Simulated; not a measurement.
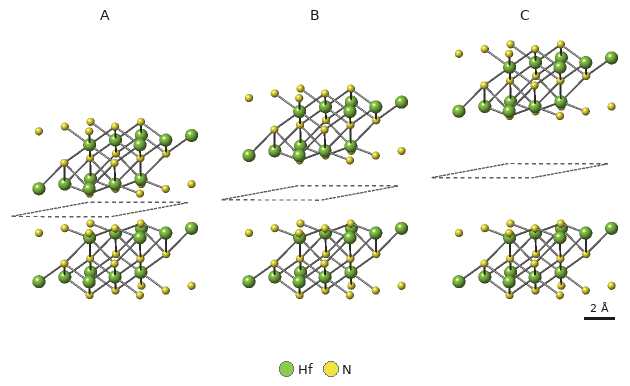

A scan of crystalline Hf₃N₄ (R-3m) along one coordinate. Style: ball-and-stick. Shown: the layers on both sides of the dashed plane, from the side, nearly along that plane.

All numbers below come from DFT PBEsol, scalar-relativistic, plane waves, PAW. Settings: plane-wave cutoff 420 eV; k-point mesh 9 × 9 × 2; occupations gaussian; smearing width 0.05 eV; no spin polarisation. Energies (free energies at the smearing named) are counted from the relaxed crystal.

**Which coordinate changes from frame to frame?**

The crystal is pulled apart rigidly along the normal of the (0 0 1) plane of the conventional cell, at a cut between a plane of N below and one of N above, 1.71 Å apart. In the frames the opening is 0.75 Å (A), 3.00 Å (B), 6.00 Å (C). One cut stands in each cell, which starts 16.6 Å high; nothing is relaxed, and the dashed outline marks the cut. Their energies are 1.260 J/m², 2.017 J/m², 2.028 J/m².

Cost: 12 of the runs behind this (PBEsol single point; inputs of 14 atoms) needed 50 to 82 s of wall time each (median 66 s), on 2 threads of Intel Xeon at 2.5 GHz (Skylake/Cascade Lake). The hosts were shared with other jobs. The program was a development build.
